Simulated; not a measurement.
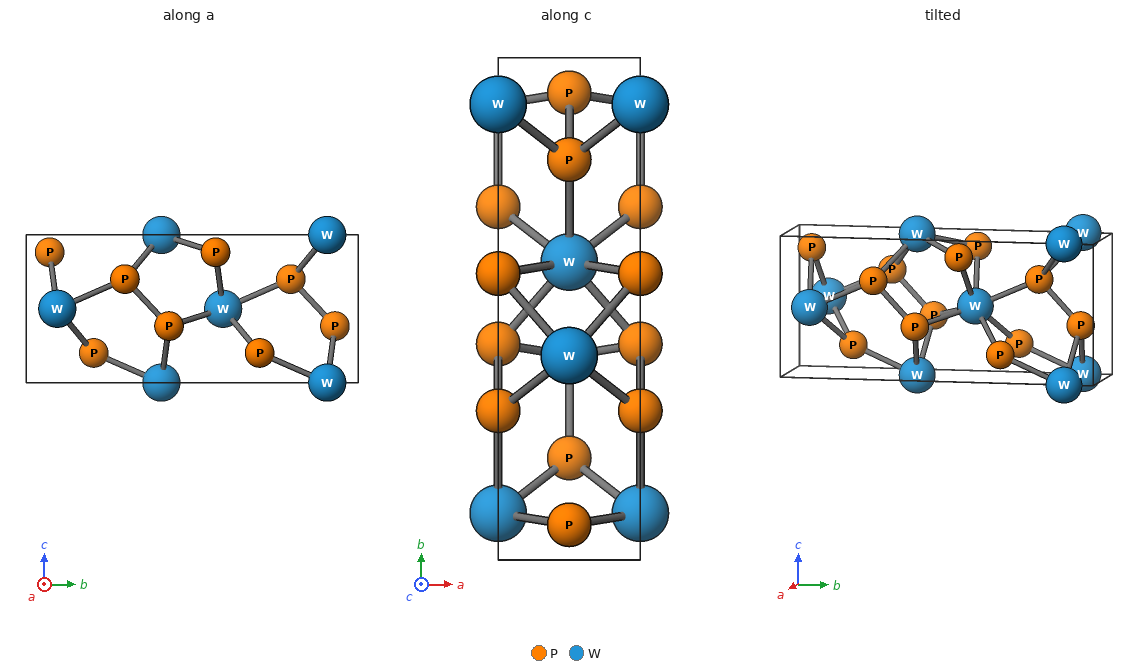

We look at a ball-and-stick model of the crystal along the a axis, along the c axis and slightly off an axis. The conventional unit cell is outlined; an atom on or near a face, edge or corner is repeated at each equivalent position.

The lattice constants are a = 3.15 Å, b = 11.13 Å, c = 4.95 Å, α = 90.00°, β = 90.00°, γ = 90.00°.

**Determine the stoichiometry.**

P₂W. The cell holds 8 P, 4 W, counting shared atoms by their share.

**Which of the Bravais lattices applies?**

Base-centred orthorhombic.

**Space group?**

Cmc2_1 (No. 36), with P on 4a, P on 4a and W on 4a.

**Describe the environment of the W atoms.**

Each W has seven P at about 2.5 Å. Some metal-metal contacts may not be counted.

**What extended units do the bonds make?**

The bonds build a three-dimensional framework.

The model was built from a structure as deposited in the Crystallography Open Database. Earlier steps of the study, as a rule a relaxation of our own, may have changed the cell and positions, so they can lie some per cent off the listed ones. It was the input of a calculation with the program.

Run time: a run of the PBEsol single point behind this (6 atoms in its input) took 2.7 min of wall time on 2 threads of Intel Xeon Platinum 8488C (Sapphire Rapids), with a peak memory of 1.4 GiB. The host was shared, so the time is rough. The program was a development build.
